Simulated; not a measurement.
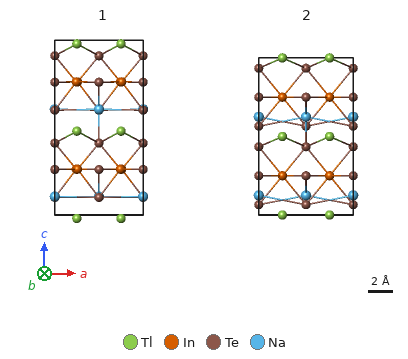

Two geometries of solid NaTl2In2Te4 (set up in Fmm2) (coarse preliminary run), drawn at one scale. One is the start of a relaxation, the other its converged end. The picture is a ball-and-stick view of the conventional cell (4 times the calculation's cell), seen along the b axis. Lengths and directions refer to the drawn axes.

These are results of an electronic-structure code, DFT PBE+D3(BJ), scalar-relativistic, plane waves, PAW, not measurements. Set-up: plane-wave cutoff 420 eV; k-point mesh 4 × 4 × 4; occupations gaussian; smearing width 0.1 eV; no spin polarisation; cell and atoms relaxed; force threshold 0.0325 eV/Å; at most 70 steps.

Question: Which one is relaxed?

Answer: Structure 1 is the relaxed one. Case: 1 Na put on empty site 1 of 1 host cells, relaxed. The energy falls by 1.631 eV per cell of the calculation in 7 accepted moves (10 points after the start). Largest force component: 2.2 eV/Å at the start, 0.03 eV/Å at the end. The pressure goes from −1.09 to −0.07 GPa. The line search rejected the trial steps at points 6, 8 of the run, counted from 0. At 1 point the geometry stayed and the basis and grid were re-selected for the new cell (energy shift of 1.4 meV per cell of the calculation at most each time). The atom that moves furthest relative to the cell is a Te atom (0.51 Å along +c). Largest moves by element: Te 0.51 Å, Tl 0.29 Å, Na 0.28 Å, In 0.19 Å. The volume changes by −8.2 %, with a 7.906 → 7.398 Å (−6.4 %), b 13.156 → 11.614 Å (−11.7 %), c 13.156 → 14.621 Å (+11.1 %). Among the contacts that change: In–Na 2.571 → 2.980 Å, Te–Tl 3.933 → 3.585 Å, Na–Te 4.030 → 3.700 Å, Na–Te 2.507 → 2.832 Å. Bond angles that change, for instance: Te–Na–Te 111.7° → 88.3°, Te–Na–Te 124.1° → 135.9°, In–Te–In 78.3° → 74.3°. The space group stays Fmm2 (No. 42).

The PBE+D3(BJ) cell relaxation behind this (9 atoms in its input) needed 4.1 min of wall time on 2 threads of Arm Neoverse V2, with a peak memory of 0.85 GiB. Launch command: `dft run input.yaml --threads 2 --pin off --max-ram 5120MiB --backend cpu --events-out ev --progress --plain --runs-dir out`. The machine was shared, so the time is rough. The program was a development build.
